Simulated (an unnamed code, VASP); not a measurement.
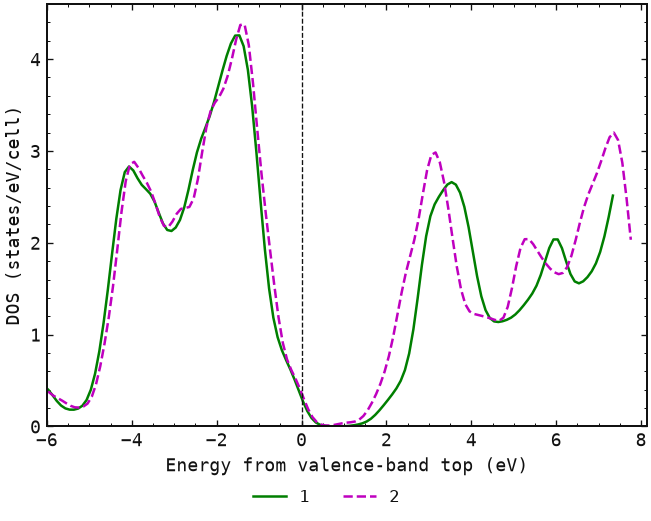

Total densities of states of PbO, space group P4/nmm (No. 129), 4 atoms in the cell (a = 3.990 Å, c = 5.010 Å (tetragonal axes)), by two methods on the same cell. The DOS curves are built from the levels of the k mesh with Gaussians 0.55 eV wide, which also blur the band edges; ripples of that width can come from the mesh. Each is counted from its own valence-band top.

Q: Which curve is which? The methods: r2SCAN (VASP), PBEsol (unnamed code).

A: 1 is r2SCAN (VASP); 2 is PBEsol (unnamed code). r2SCAN (VASP) gives a gap of 1.46 eV and PBEsol (unnamed code) gives a gap of 1.09 eV.

Settings. r2SCAN (VASP): VASP PAW PBE potentials, release 64 (Pb_d, O), no spin polarisation, no spin-orbit coupling, 8×8×6 k mesh, 520 eV cutoff, Gaussian smearing of 0.02 eV (VASP). PBEsol (unnamed code): unnamed-code PAW, no spin polarisation, no spin-orbit coupling, 6×6×5 k mesh, 420 eV cutoff, Fermi-Dirac smearing of 0.05 eV (unnamed code).

Gaps are the smallest over all k points computed. The two runs differ in program as well. Spin-orbit coupling is left out, which matters for Pb. The PAW data sets were made with another functional.

Cost of the runs:

- unnamed code: 11 s of wall time on 2 threads of an AMD EPYC 7R43 (Zen 3), started by `dft run input.yaml --threads 2 --pin off --max-ram 5632MiB --backend cpu --events-out ev --progress --plain --runs-dir out`.

Each time is that of a single run on a host shared with other jobs, which can slow it. A time includes anything else that the run computed. The unnamed code was a development build. These times show the scale of the cost.
